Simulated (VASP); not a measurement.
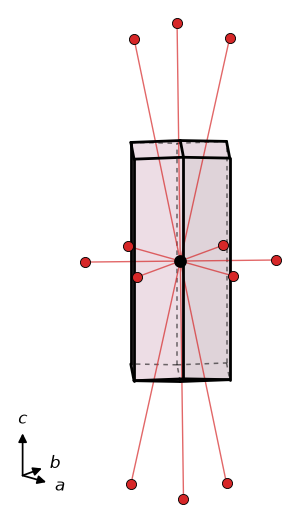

Crystal: In2Se3, an entry of the Crystallography Open Database, as set up for an electronic-structure calculation. The Wigner–Seitz cell of the crystal's lattice, with lines to the lattice points that define its faces. Geometry calculated from the standardised cell; symmetry tolerance 0.002 Å.

a = 4.050 Å, b = 4.050 Å, c = 29.410 Å, α = 90.00°, β = 90.00°, γ = 120.00°; space group R-3m, No. 166, hexagonal axes.

### Which of Fedorov's five parallelohedra is it?

A rhombic dodecahedron: 12 faces (12 with 4 edges), 24 edges, 14 vertices. Its volume is that of the primitive cell, 139.3 Å³.

### Which lattice vectors do the faces bisect?

```
              example  length (Å)  faces  edges of each  area (Å²)
                    a        4.05      6              4       22.3
2/3 a + 1/3 b + 1/3 c       10.08      6              4        4.9
```

Cost: the PBE single point behind this (5 atoms in its input) took 26 min (wall time) on one MPI rank of Intel Xeon Platinum 8488C (Sapphire Rapids). The command was `mpirun -np 1 vasp_std > vasp.out`. The host was shared with other jobs, which can slow a run.
